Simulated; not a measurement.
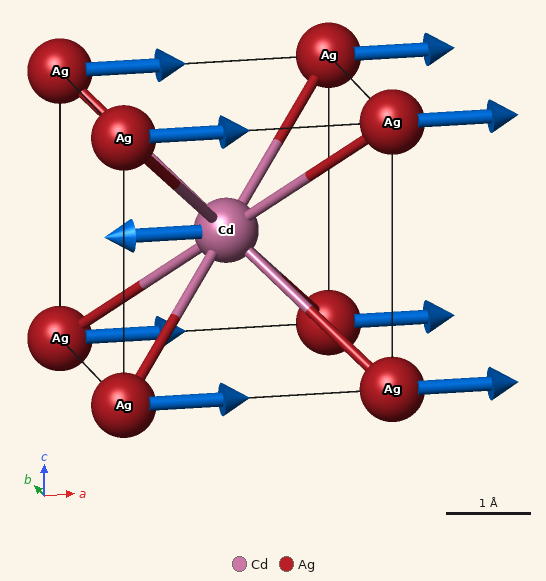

The lowest optical mode of a crystal of CdAg, space group Pm-3m (No. 221), at the zone centre. The blue arrows give the relative displacements of the atoms. Style: ball-and-stick. Shown: the cell of the calculation, slightly off an axis.

All numbers below come from DFT PBEsol, scalar-relativistic, plane waves, PAW. (plane-wave cutoff 420 eV; k-point mesh 12 × 12 × 12; occupations fermi dirac; smearing width 0.15 eV; no spin polarisation)

The frequencies depend somewhat on the k-mesh and the smearing.

> Is the structure stable against all modes at this point?

Yes: this softest mode has a real frequency, and so have all others here. That speaks for this wave vector alone: the rest of the zone wasn't checked in this run. This is the T₁u mode (triply degenerate; one member of the set is drawn) at 137 cm⁻¹, the only optical level, infrared-active by symmetry. The Ag sublattice moves against the Cd sublattice, along a; the kinetic energy is shared as Ag 51 %, Cd 49 %. The crystal is a metal, so free carriers screen the infrared response.

Cost: a run of the PBEsol phonon calculation behind this took 37 s of wall time on one thread of Arm Neoverse V2, with a peak memory of 0.71 GiB. Command: `dft run input.yaml --threads 1 --pin off --max-ram 3072MiB --backend cpu --events-out ev --progress --plain --runs-dir out`. The host was shared with other jobs. The program was a development build.
